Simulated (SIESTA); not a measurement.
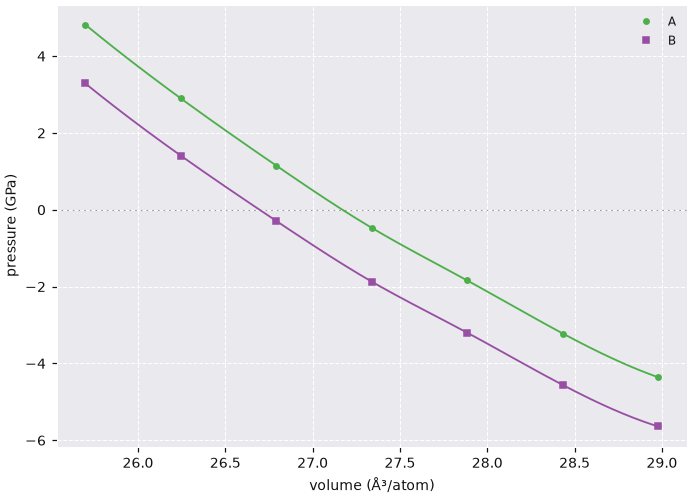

The plot gives the computed pressure against volume, with one curve for each functional, for LaP (space group Fm-3m). The labels are replaced by letters. In alphabetical order the cases are: LDA; PBEsol.

How it was computed, with SIESTA 5.4.2: DFT in numerical atomic orbitals with pseudopotentials, no spin polarisation; energies at scaled volumes of the given cell, shape and fractions fixed, counted from the fit's minimum, third-order Birch-Murnaghan fit. All runs: no spin polarisation.

k mesh 8×8×8; occupations Fermi–Dirac; smearing width 0.05 eV; potentials PseudoDojo 0.4 standard, converted to PSML, two zetas on semicore shells.

Q: Which letter stands for which functional?

A: A: PBEsol; B: LDA.

Keep in mind: mulliken charges of long orbitals; potentials made for another functional (LDA).

Cost: 16 timed runs behind this (inputs of 2 atoms) needed 37 s to 6.7 min of wall time each (median 53 s), on one thread of Arm Neoverse V1 or Intel Xeon 6975P-C (Granite Rapids). The hosts were shared with other jobs.
